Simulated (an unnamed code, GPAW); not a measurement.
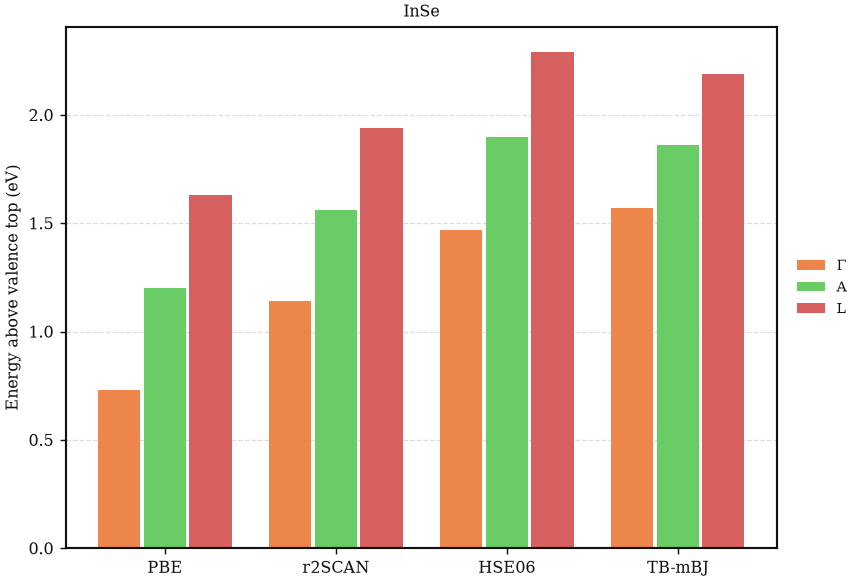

Lowest conduction level at each named k point, counted from the valence-band top at Γ, by several methods on one cell of InSe, space group P-6m2, 8 atoms in the cell; a = 4.047 Å, c = 18.052 Å (hexagonal axes). All runs are without spin-orbit coupling and carry no moments.

| method | program | Γ (eV) | A (eV) | L (eV) |
| --- | --- | --- | --- | --- |
| PBE | unnamed code | 0.73 | 1.20 | 1.63 |
| r2SCAN | unnamed code | 1.14 | 1.56 | 1.94 |
| HSE06 | unnamed code | 1.47 | 1.90 | 2.29 |
| TB-mBJ | GPAW | 1.57 | 1.86 | 2.19 |

**Estimate the PBE0 values. It was run as: PBE0, unnamed-code PAW, 6×6×2 k mesh, 420 eV cutoff, Fermi-Dirac smearing of 0.05 eV (unnamed code).**

PBE0 keeps the long-range exact exchange that HSE06 screens off, so it lies above HSE06, here by 0.61 eV at Γ. PBE0 gives 2.08 eV at Γ, 2.53 eV at A and 2.95 eV at L, which is +1.35 eV from PBE at Γ.

**Does PBE0 shift these levels rigidly from PBE?**

The shifts are +1.35 eV at Γ, +1.33 eV at A and +1.32 eV at L, and at points that aren't plotted +1.26 eV (M): over the named points that both runs hold, a spread of 0.09 eV on a mean of 1.31 eV, so one shift describes them well.

**How do the methods rank at Γ?**

From low to high: PBE 0.73, r2SCAN 1.14, HSE06 1.47, TB-mBJ 1.57, PBE0 2.08 eV. Too close to rank are HSE06 against TB-mBJ (different programs, potentials and cutoffs).

Settings. PBE: unnamed-code PAW, 8×8×2 k mesh, 420 eV cutoff, Fermi-Dirac smearing of 0.05 eV (unnamed code). r2SCAN: unnamed-code PAW, 8×8×2 k mesh, 500 eV cutoff, Fermi-Dirac smearing of 0.05 eV (unnamed code). HSE06: unnamed-code PAW, 6×6×2 k mesh, 420 eV cutoff, Fermi-Dirac smearing of 0.05 eV (unnamed code). TB-mBJ: GPAW PAW data sets for LDA (gpaw-data 1.2.1), 6×6×2 k mesh, 600 eV cutoff, Fermi-Dirac smearing of 0.05 eV (GPAW 26.7.0).

These are five of the 9 methods that were run on this cell. The runs come from different programs and meshes, which adds differences of its own. Spin-orbit coupling is left out, which matters for In and Se. Most measured crystals of this composition in the Crystallography Open Database have another space group (No. 160). r2SCAN, HSE06, TB-mBJ and PBE0: the PAW data sets were made with another functional. LDA, GGA and most meta-GGA functionals understate gaps. TB-mBJ: this is a model potential built to give gaps, with no total energy.

Wall times with 8 atoms in the input: PBE band structure in the unnamed code, 64 s on 4 threads; r2SCAN band structure in the unnamed code, 2.4 min on 4 threads; HSE06 band structure in the unnamed code, 5.7 min on one NVIDIA H100 GPU, with 2 threads; PBE0 band structure in the unnamed code, 6.4 min on one NVIDIA H100 GPU, with 2 threads. They ran on various AMD EPYC, Arm Neoverse and Intel Xeon processors, plus one NVIDIA H100 GPU for 2 of the runs. This isn't a like-for-like benchmark. The hosts were shared with other jobs. The unnamed code was a development build.
